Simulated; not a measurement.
System: AlIn2N3, space group Cmc2_1 (No. 36), 12 atoms in the cell.

```cif
data_structure
_symmetry_space_group_name_H-M 'P 1'
_symmetry_Int_Tables_number 1
_cell_length_a 5.8768
_cell_length_b 5.8768
_cell_length_c 5.4450
_cell_angle_alpha 90.000
_cell_angle_beta 90.000
_cell_angle_gamma 59.841
_cell_volume 162.60
loop_
_atom_site_label
_atom_site_type_symbol
_atom_site_fract_x
_atom_site_fract_y
_atom_site_fract_z
_atom_site_occupancy
Al1 Al 0.34071 0.65929 0.98927 1
Al2 Al 0.65929 0.34071 0.48927 1
In1 In 0.98845 0.33553 0.98727 1
In2 In 0.66447 0.01155 0.98727 1
In3 In 0.01155 0.66447 0.48727 1
In4 In 0.33553 0.98845 0.48727 1
N1 N 0.97053 0.33277 0.38485 1
N2 N 0.66723 0.02947 0.38485 1
N3 N 0.02947 0.66723 0.88485 1
N4 N 0.33277 0.97053 0.88485 1
N5 N 0.36716 0.63284 0.33849 1
N6 N 0.63284 0.36716 0.83849 1
```

Method: DFT PBEsol, scalar-relativistic, plane waves, PAW, no spin polarisation, 6×6×6 k mesh, Gaussian smearing of 0.02 eV.

What does the calculation give for the electronic structure? The path is Γ–Y–F0|Δ0–Γ–Z–B0|G0–T–Y|Γ–S–R–Z–T.

The material is gapped. The gap along this path is 0.95 eV and direct: both edges lie at Γ. The top valence level at Γ is a single band, not degenerate (spin aside). The next level lies only 0.02 eV lower. The direct gaps are 4.08 eV at S, 4.04 eV at Y and 3.51 eV at Z.

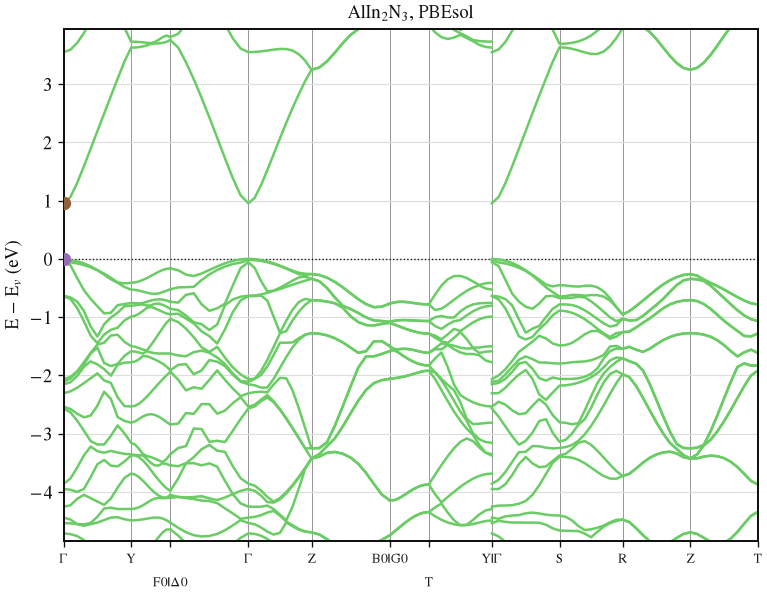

Band structure. Energies are counted from the top of the valence band.

Timing: the PBEsol single point behind this (12 atoms in its input) took 2.5 min (wall time) on 2 threads of Arm Neoverse V2, with a peak memory of 1.1 GiB. Command: `dft run input.yaml --threads 2 --pin off --max-ram 5120MiB --backend cpu --events-out ev --progress --plain --runs-dir out`. The host was shared with other jobs. The program was a development build.
